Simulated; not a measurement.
Take the following structure.

```cif
data_structure
_symmetry_space_group_name_H-M 'P 1'
_symmetry_Int_Tables_number 1
_cell_length_a 3.9330
_cell_length_b 3.9330
_cell_length_c 10.2042
_cell_angle_alpha 90.000
_cell_angle_beta 90.000
_cell_angle_gamma 120.000
_cell_volume 136.69
loop_
_atom_site_label
_atom_site_type_symbol
_atom_site_fract_x
_atom_site_fract_y
_atom_site_fract_z
_atom_site_occupancy
Li1 Li 0.00000 0.00000 0.00000 1
Br1 Br 0.33333 0.66667 0.16667 1
Li2 Li 0.66667 0.33333 0.33333 1
Br2 Br 0.00000 0.00000 0.50000 1
Li3 Li 0.33333 0.66667 0.66667 1
Br3 Br 0.66667 0.33333 0.83333 1
```

Say what kind of structure these coordinates give.

Answer. Chemical formula LiBr. The structure has R-3m (No. 166) symmetry and a rhombohedral (trigonal R) lattice. The cell comprises 3 formula units: 3 Li, 3 Br. The coordination shell of Li holds six Br in an octahedral arrangement at 2.84 Å. The coordination shell of Br holds six Li in an octahedral arrangement at 2.84 Å. The bonds build a three-dimensional framework.

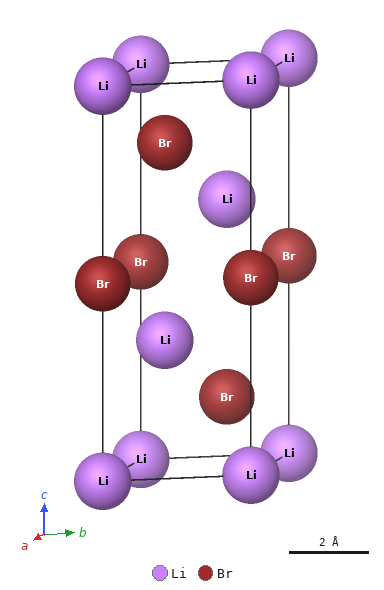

Crystal structure, spheres-only style, seen slightly off an axis. The wireframe shows the conventional unit cell.

Provenance: a structure as deposited in the Crystallography Open Database. The cell was then strained or its atoms displaced on purpose. The program was used for an electronic-structure calculation on it.

Timing: the PBEsol single point behind this (2 atoms in its input) took 1.4 s of wall time on one thread (processor not recorded). The program was a development build.
